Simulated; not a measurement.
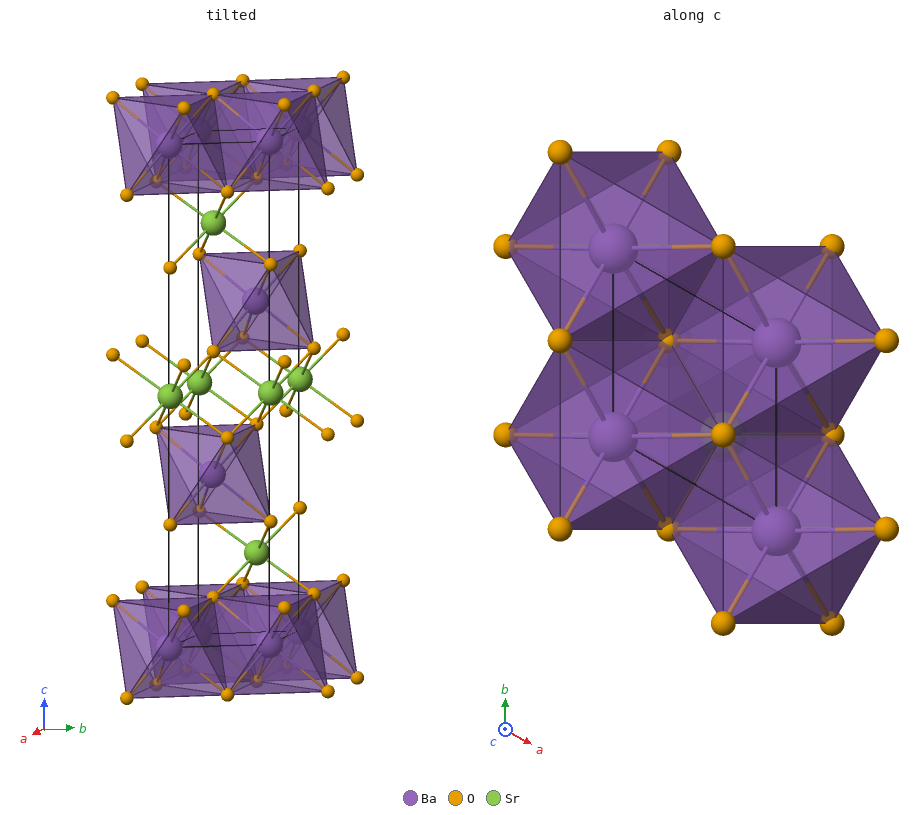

The image is a polyhedral drawing of a crystal, viewed slightly off an axis and along the c axis. Lines trace the edges of the drawn cell (a repeat of the simulation cell). Some atoms of the next cells are drawn as well.

What structure is drawn here?

- Chemical formula BaSrO$_{2}$.
- Strictly the space group is Cm (No. 8, within 0.01 Å). It is a distorted form of a rhombohedral (trigonal R) structure, space group R-3m (No. 166) within 0.25 Å: α-NaFeO₂ type.
- Counting shared atoms by their share gives 3 Ba, 3 Sr, 6 O, or 12 atoms.
- The polyhedra are BaO6 octahedra; they share edges.
- Ba is coordinated by six O in an octahedral arrangement. The neighbours of O are three Ba and three Sr in a distorted octahedral arrangement. About every Sr there are six O in an octahedral arrangement.
- The bonds build a three-dimensional framework.

The initial geometry was a structure listed in the Materials Project. The cell was then strained or its atoms displaced on purpose. It was run through an electronic-structure code as a DFT input.

At this level of theory the cell isn't at rest (stretched, at -4 GPa), so its distances can differ from those at equilibrium, the more so the softer the solid.

Timing: the PBEsol single point behind this (4 atoms in its input) took 35 s of wall time on one thread (processor not recorded). The program was a development build.
